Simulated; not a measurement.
System: CaSi.

The calculation's input:

```
crystal:
  lattice:
    - [2.295, -5.3975, 0.0]
    - [2.295, 5.3975, 0.0]
    - [0.0, 0.0, 3.91]
  atoms:
    - { symbol: Ca, position: [0.64, 0.36, 0.25] }
    - { symbol: Ca, position: [0.36, 0.64, 0.75] }
    - { symbol: Si, position: [0.93, 0.07, 0.25] }
    - { symbol: Si, position: [0.07, 0.93, 0.75] }
basis:
  ecutwfc: 420
kpoints:
  mp_grid: { grid: [10, 10, 12] }
hamiltonian:
  xc: pbesol
scf:
  occupations: { method: gaussian, width: 0.1 }
output:
  forces: true
  stress: true
  eigenvalues: true
  write_density: true
  write_potential: true
  elf: true
  volumetric_format: npy
relax:
  adjacent_minimum: "off"
  f_tol: 0.005
  max_steps: 80
  cell: { stress_tol: 0.05 }
```

Command:

```sh
dft run input.yaml --threads 1 --pin off --max-ram 2560MiB --backend cpu --events-out ev --progress --plain --runs-dir out
```

Below, planes, directions and counts refer to the conventional cell (a = 4.47 Å, b = 10.66 Å, c = 3.86 Å, α = 90.00°, β = 90.00°, γ = 90.00°).

The fields are those of the relaxed geometry.

Space group Cmcm.

Method: DFT PBEsol, scalar-relativistic, plane waves, PAW.

What will maps of the valence pseudo-density and electron localisation function show?

Ca–Si (3.10 Å): ρ is about 0.15 e/Å³ halfway, with its minimum of 0.14 e/Å³ about 1.4 Å from Ca; the ELF peaks at about 0.90 in the valence shell of Si, 1.0 Å from its nucleus, and is about 0.45 at the midpoint.
Ca–Si (3.16 Å): the density is about 0.13 e/Å³ at the midpoint, with its minimum of 0.12 e/Å³ about 1.4 Å from Ca; the ELF peaks at about 0.65 in the valence shell of Si, 1.0 Å from its nucleus, and drops to about 0.05 between the two atoms.

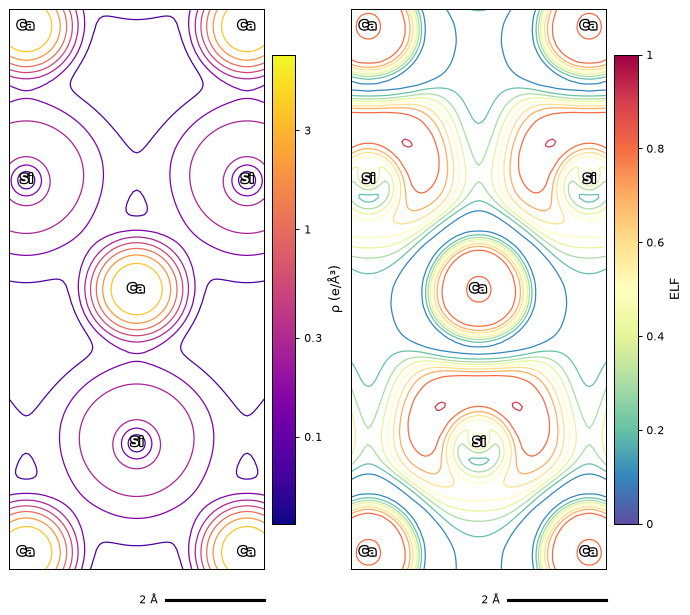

Computed valence pseudo-density and electron localisation function on the (001) plane of the conventional cell, in this order. 

Time and hardware: a run of the PBEsol cell relaxation behind this (4 atoms in its input) took 96 s of wall time on one thread of Arm Neoverse V2, with a peak memory of 0.59 GiB. The host was shared, and the program was a development build.
